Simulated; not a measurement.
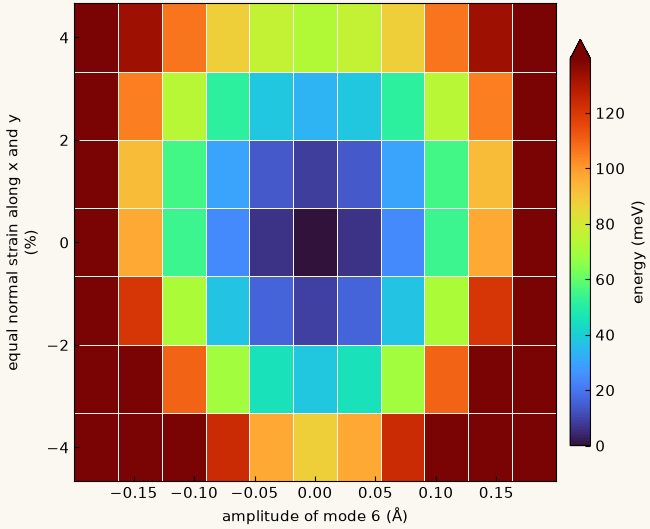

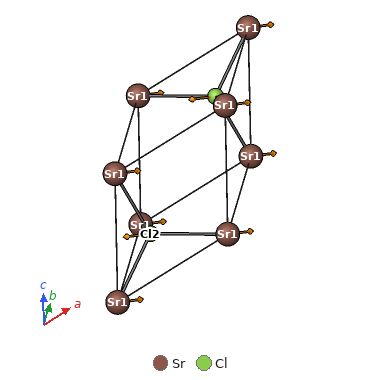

Energy landscape of SrCl2 (Fm-3m, No. 225; 3 atoms in the cell). The energy is mapped over a normal mode and a strain (zone-centre modes of the 3-atom cell of this scan) (x, y and z along the cube axes). The first coordinate is: amplitude of mode 6 (139 cm⁻¹), largest displacement in the unstrained cell; the second: equal normal strain along x and y. Nothing is relaxed (the pattern is fixed in fractional coordinates). The grid has 11 × 7 points; 42 points were computed and 35 follow by symmetry. Points are written as (first, second). Energies are in meV per cell, from the lowest grid point. The cutoff or the k-mesh is coarse on purpose, so the values aren't converged. Method: DFT r2SCAN, scalar-relativistic, plane waves, PAW. Settings: cutoff 340 eV, k-mesh 6×6×6, gaussian smearing 0.05 eV, no spin polarisation.

In the figure: one coloured cell a grid point, one colour for all values above the top of the scale. The second picture is the structure at the lowest point

Summarise what can be read from the map.

Answer. The lowest grid point is at (0.000 Å, 0.00 %). The highest grid point, (−0.181 Å, −4.00 %), lies 318 meV above the lowest. The gap on the k-mesh is 5.9 eV at the lowest point and runs from 5.5 to 5.9 eV over the map.

Each point was launched as `dft run input.yaml --threads 1 --pin off --max-ram 2048MiB --backend cpu --events-out ev --progress --plain --runs-dir out`. The whole map (42 points run) took 3.5 min on 1 thread of Arm Neoverse V2, on a shared host.
